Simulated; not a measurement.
A series of calculations on Ga2Au

## 1. Relaxation

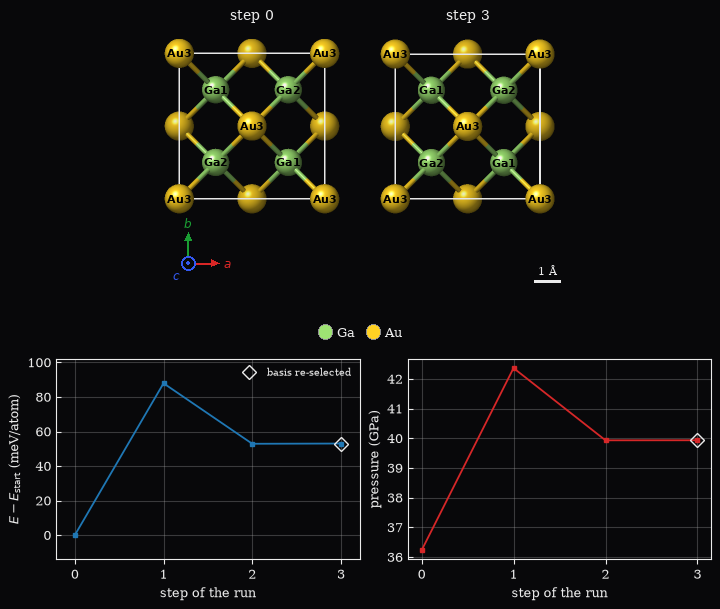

First and last geometry of a relaxation of a crystal of Ga₂Au (set up in Fm-3m), with the history of the run. Style: ball-and-stick. Shown: the conventional cell (4 times the calculation's cell), along the c axis. Lengths and directions refer to the drawn axes.

Case: relaxed at 40 GPa.

All numbers below come from DFT PBE, scalar-relativistic, plane waves, PAW.

Input file:
```yaml
crystal:
  lattice:
    - [0.0, 2.8498969771, 2.8498969771]
    - [2.8498969771, 0.0, 2.8498969771]
    - [2.8498969771, 2.8498969771, 0.0]
  atoms:
    - { symbol: Ga, position: [0.25, 0.25, 0.25] }
    - { symbol: Ga, position: [0.75, 0.75, 0.75] }
    - { symbol: Au, position: [0.0, 0.0, 0.0] }
basis:
  ecutwfc: 420
kpoints:
  mp_grid: { grid: [12, 12, 12] }
hamiltonian:
  xc: pbe
scf:
  occupations: { method: gaussian, width: 0.1 }
output:
  forces: true
  stress: true
  eigenvalues: true
relax:
  adjacent_minimum: "off"
  f_tol: 0.008
  max_steps: 50
  cell: { stress_tol: 0.08, p_target: 40.0 }
```

### Did the run converge, and what did it change?

It converged. The atoms keep their places relative to the cell (all moves are under 0.005 Å). Cell: a = b = c 5.700 → 5.672 Å (−0.5 %). Volume −1.4 %. Near-neighbour distances that change, for instance: Ga1–Au3 2.468 → 2.456 Å. The space group stays Fm-3m (No. 225). Over 2 accepted moves (3 points after the start) the energy rises by 53.1 meV per atom. With the target pressure of 40 GPa, the enthalpy E + pV changes by −2.7 meV per atom. All forces vanish by symmetry, so only the cell relaxes. Pressure: 36.23 GPa at the start and 39.93 GPa at the end. The SCF was repeated once at an unchanged geometry on a basis and grid sized afresh for the cell, which shifted the energy by 0.1 meV per atom at most. The run took about 10 core-seconds on a shared host.

## 2. Relaxation

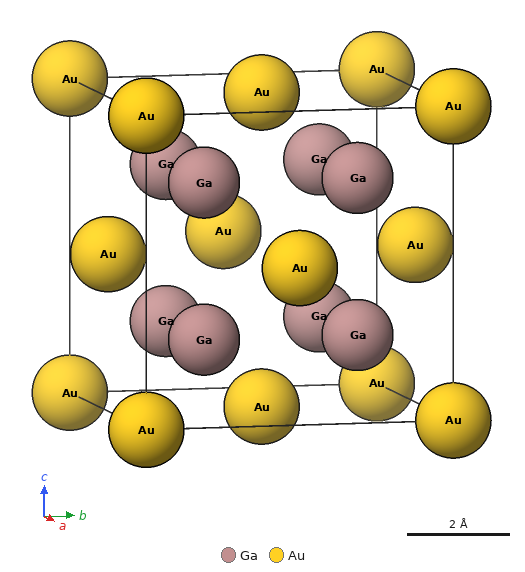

A crystal of Ga2Au (set up in Fm-3m), before the relaxation. A spheres-only model of the conventional cell (4 times the calculation's cell), seen slightly off an axis. Lengths and directions refer to the drawn axes.

Case: relaxed at -2 GPa.

All numbers below come from DFT PBE, scalar-relativistic, plane waves, PAW.

Input
```yaml
crystal:
  lattice:
    - [0.0, 3.1262760578, 3.1262760578]
    - [3.1262760578, 0.0, 3.1262760578]
    - [3.1262760578, 3.1262760578, 0.0]
  atoms:
    - { symbol: Ga, position: [0.25, 0.25, 0.25] }
    - { symbol: Ga, position: [0.75, 0.75, 0.75] }
    - { symbol: Au, position: [0.0, 0.0, 0.0] }
basis:
  ecutwfc: 420
kpoints:
  mp_grid: { grid: [12, 12, 12] }
hamiltonian:
  xc: pbe
scf:
  occupations: { method: gaussian, width: 0.1 }
output:
  forces: true
  stress: true
  eigenvalues: true
relax:
  adjacent_minimum: "off"
  f_tol: 0.008
  max_steps: 50
  cell: { stress_tol: 0.08, p_target: -2.0 }
```

What does the optimiser find from here?

After 2 accepted moves (3 points after the start) the energy has risen by 2.8 meV per atom. With the target pressure of -2 GPa, the enthalpy E + pV changes by −0.7 meV per atom. All forces vanish by symmetry, so only the cell relaxes. The pressure goes from −1.21 to −2.00 GPa. The SCF was repeated once at an unchanged geometry on a basis and grid sized afresh for the cell, which shifted the energy by 0.1 meV per atom at most. The atoms keep their places relative to the cell (all moves are under 0.005 Å). The volume changes by +1.4 %, with a = b = c 6.253 → 6.281 Å (+0.5 %). Near-neighbour distances that change, for instance: Ga1–Au3 2.707 → 2.720 Å. The space group stays Fm-3m (No. 225). The run took of the order of 13 core-seconds on a shared host.

## 3. Series

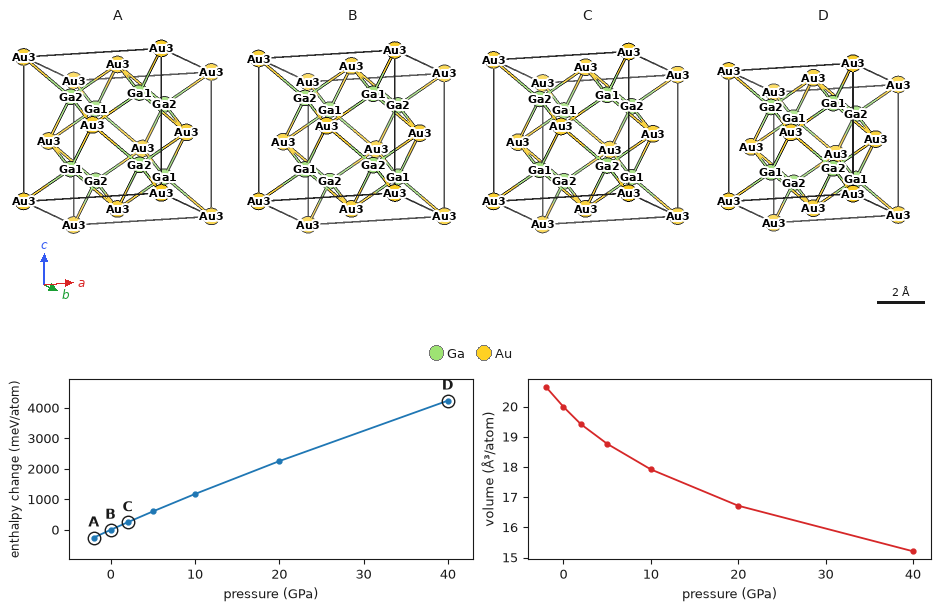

Members of a series of calculations on crystalline Ga₂Au (set up in Fm-3m), marked on the first curve. The picture is a ball-and-stick view of the conventional cell (4 times the calculation's cell), seen from a free direction. Lengths and directions refer to the drawn axes.

Method: DFT PBE, scalar-relativistic, plane waves, PAW. Settings: plane-wave cutoff 420 eV; k-point mesh 12 × 12 × 12; occupations gaussian; smearing width 0.1 eV; no spin polarisation.

Question: How does the crystal respond to pressure?

Answer: The structure is relaxed at several pressures. A (pressure −2.0 GPa): enthalpy change −254 meV/atom, volume 20.65 Å³ per atom. B (pressure 0.0 GPa): enthalpy change 0.0 meV/atom, volume 19.99 Å³ per atom. C (pressure 2.0 GPa): enthalpy change 246 meV/atom, volume 19.42 Å³ per atom. D (pressure 40.0 GPa): enthalpy change 4236 meV/atom, volume 15.21 Å³ per atom. The rest compares A with D. The drawn cell changes as follows: a = b = c 6.281 → 5.672 Å (−9.7 %); the volume changes by −26.4 %. Near-neighbour distances before and after: Au–Ga 2.720 → 2.456 Å.
